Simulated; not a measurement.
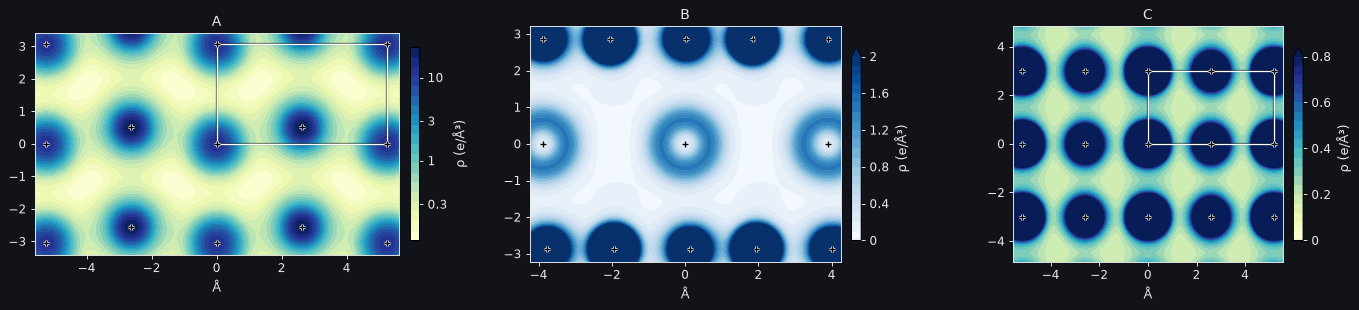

The valence pseudo-density of 3 systems, each on a plane through atoms (crosses mark nuclei in the plane).

Theory: DFT, PBE, PAW with the program's default frozen-core files, scalar-relativistic.

System 1: BaTiO$_{3}$, the (011̄) plane of the conventional cell. Space group P1; changed on purpose from its base cell (equal xy, yz and zx shear strains of -3 %, PAW files); not relaxed (largest force 0.6 eV/Å); computed pressure about 6 GPa in this cell; computed without spin polarisation.

```cif
data_structure
_symmetry_space_group_name_H-M 'P 1'
_symmetry_Int_Tables_number 1
_cell_length_a 3.8922
_cell_length_b 4.0595
_cell_length_c 4.0609
_cell_angle_alpha 90.258
_cell_angle_beta 90.848
_cell_angle_gamma 90.667
_cell_volume 64.15
loop_
_atom_site_label
_atom_site_type_symbol
_atom_site_fract_x
_atom_site_fract_y
_atom_site_fract_z
_atom_site_occupancy
Ba1 Ba 0.00000 0.00000 0.00000 1
Ti1 Ti 0.48600 0.48600 0.51400 1
O1 O 0.50840 0.50840 0.98150 1
O2 O 0.50840 0.01850 0.49160 1
O3 O 0.01850 0.50840 0.49160 1
```

System 2: TaN, the (010) plane of the conventional cell. Space group P6/mmm; changed on purpose from its base cell (zz strain of +3 %, PAW files).

```
CELL_PARAMETERS angstrom
5.18500 0.00000 0.00000
-2.59250 4.49034 0.00000
0.00000 0.00000 2.99524
ATOMIC_POSITIONS crystal
Ta 0.00000 0.00000 0.00000
Ta 0.33333 0.66667 0.50000
Ta 0.66667 0.33333 0.50000
N 0.50000 0.00000 0.00000
N 0.50000 0.50000 0.00000
N 0.00000 0.50000 0.00000
```

System 3: InSb, the (010) plane of the conventional cell. Space group Pmmn; changed on purpose from its base cell (equal xx and yy strain of -2 %, PAW files); not relaxed (largest force 1.0 eV/Å); computed pressure about 24 GPa in this cell.

**Which map belongs to which system?**

Panel A is system 3, InSb: the plane holds In and Sb. In–Sb (2.67 Å): ρ at the midpoint is about 0.41 e/Å³. Panel B is system 1, BaTiO$_{3}$: the plane holds Ba, Ti and O. Ti–O (1.82 Å): the density is about 1 e/Å³ at the midpoint. Panel C is system 2, TaN: the plane holds Ta and N. Ta–Ta (3.00 Å): ρ at the midpoint is about 0.3 e/Å³.

Cost: 3 timed runs behind this (inputs of 4 to 6 atoms) took 2.5 to 21 s of wall time each, on 1 to 2 threads of Intel Xeon 6975P-C (Granite Rapids) or Intel Xeon Platinum 8488C (Sapphire Rapids). Launch command of the longest: `dft run input.yaml --threads 2 --pin off --max-ram 6144MiB --backend cpu --events-out ev --progress --plain --runs-dir out`. The hosts were shared, and the program was a development build.
